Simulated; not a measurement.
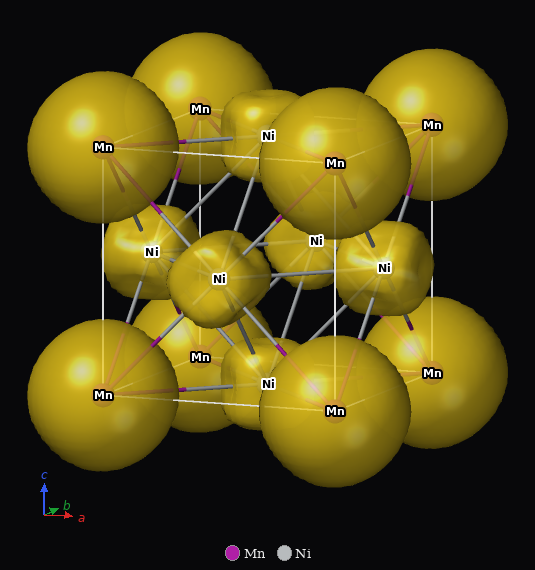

Figure. MnNi$_{3}$. Isosurface of the spin density at +0.08 e/Å³ (yellow), seen slightly off an axis. Sticks mark near contacts.

Space group Pm-3m; changed on purpose from its base cell (equal strain along all axes, cell held, atoms relaxed: +2.0 %); computed pressure about −11 GPa in this cell; spin-polarised.

Level of theory: DFT PBEsol, scalar-relativistic, plane waves, PAW.

In a PAW calculation such maps are meaningful between the atoms, not at the nuclei.

Question: Describe the spin distribution.

Answer: The spin density sits on Mn: +3.1 μB in one cell of 4 atoms, with smaller moments on other sites: Ni (up to +0.56 μB): parallel moments (a ferromagnetic arrangement) in this solution. The cell of the calculation (4 atoms) carries 4.8 μB of net spin moment.

Cost: the PBEsol single point behind this (4 atoms in its input) needed 26 s (wall time) on one thread of AMD EPYC 9R45 (Zen 5), with a peak memory of 0.83 GiB. The host was shared, and the program was a development build.
